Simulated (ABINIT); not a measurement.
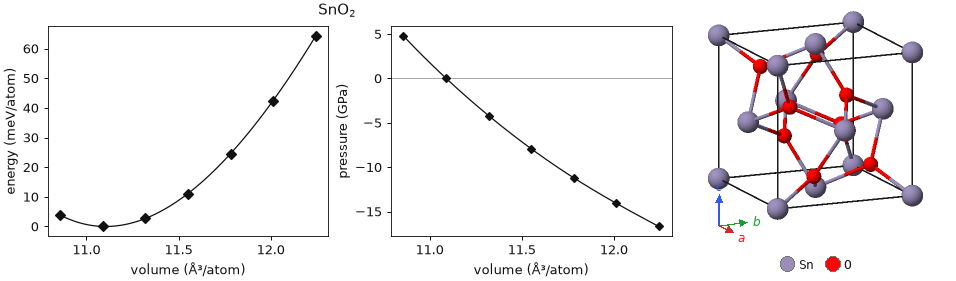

Calculation (ABINIT 10.8.3): plane-wave DFT, no spin polarisation; energies at scaled volumes of the given cell, shape and fractions fixed, counted from the fit's minimum, third-order Birch-Murnaghan fit. Level: PBEsol.

- k mesh: 5×5×5
- occupations: Fermi–Dirac
- smearing width: 0.05 eV
- potentials: JTH PAW PBE v2.0
- wave cutoff: 625.9 eV
- program settings: ecut fine grid 1224.51 eV

Cell as given: a = 5.175 Å, b = 5.175 Å, c = 5.175 Å, α = 90.00°, β = 90.00°, γ = 90.00°; 12 atoms.

Energy and pressure against volume for SnO₂, space group Pa-3 (No. 205). The conventional cell is drawn beside the plot.

A third-order Birch–Murnaghan fit gives V0 = 11.10 Å³/atom, B0 = 215 GPa and B′ = 5.1. The energy is 3.82 meV/atom at volume 10.86 Å³/atom and 64.25 meV/atom at 12.24 Å³/atom; the lowest computed point is at volume 11.09 Å³/atom (0.02 meV/atom), and no other minimum shows. The pressure falls from 4.78 GPa at volume 10.86 Å³/atom to −16.68 GPa at 12.24 Å³/atom, and changes sign near 11.09 Å³/atom.

Caveats: pressures at fixed basis lie under the slope of the energies; the atomic fractions, and in a volume scan the shape, are frozen while scaling, which makes layered, chain and framework solids too stiff.

Run time: the PBEsol equation of state behind this (12 atoms in its input) took 7.3 min (wall time) on 4 MPI ranks of Arm Neoverse V2. Command: `mpirun --bind-to none -np 4 abinit run.abi > log 2>&1`. The host was shared, so the time is rough.
